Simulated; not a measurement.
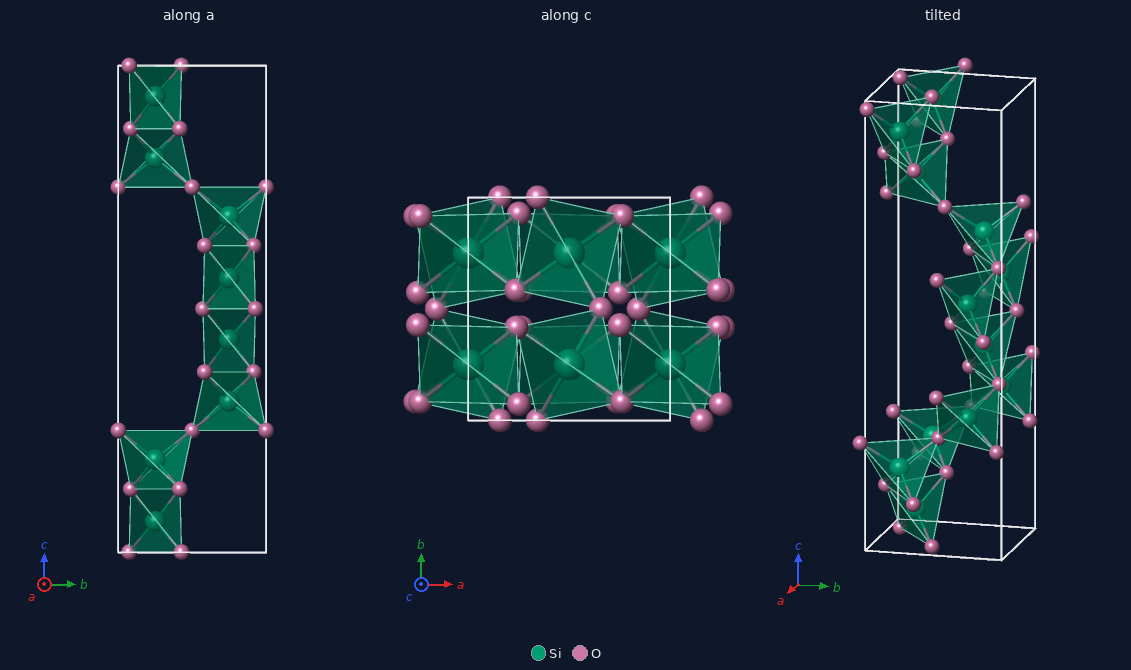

Shown here is a polyhedral view of the crystal, taken along the a axis, along the c axis and slightly off an axis. Atoms at the boundary of the conventional unit cell (the box) are drawn once for each face, edge or corner they touch. Some atoms of the next cells are drawn as well.

State composition, symmetry and coordination.

- Chemical formula SiO2.
- Symmetry: I2_12_12_1 (No. 24), body-centred orthorhombic lattice.
- The cell has 24 atoms, namely 8 Si, 16 O.
- The polyhedra are SiO4 tetrahedra; they share corners.
- Each Si atom is coordinated by four O in a distorted tetrahedral arrangement. Each O atom is coordinated by two Si in a bent arrangement.
- The bonds build a three-dimensional framework.

The structure comes from a structure listed in the Materials Project. The cell was then strained or its atoms displaced on purpose. The atoms were relaxed in a fixed cell with DFT PBE, scalar-relativistic, plane waves, PAW.

The PBE relaxation behind this (12 atoms in its input) needed 7.6 min of wall time on 2 threads of Arm Neoverse V2, with a peak memory of 1.4 GiB. The host was shared with other jobs. The program was a development build.
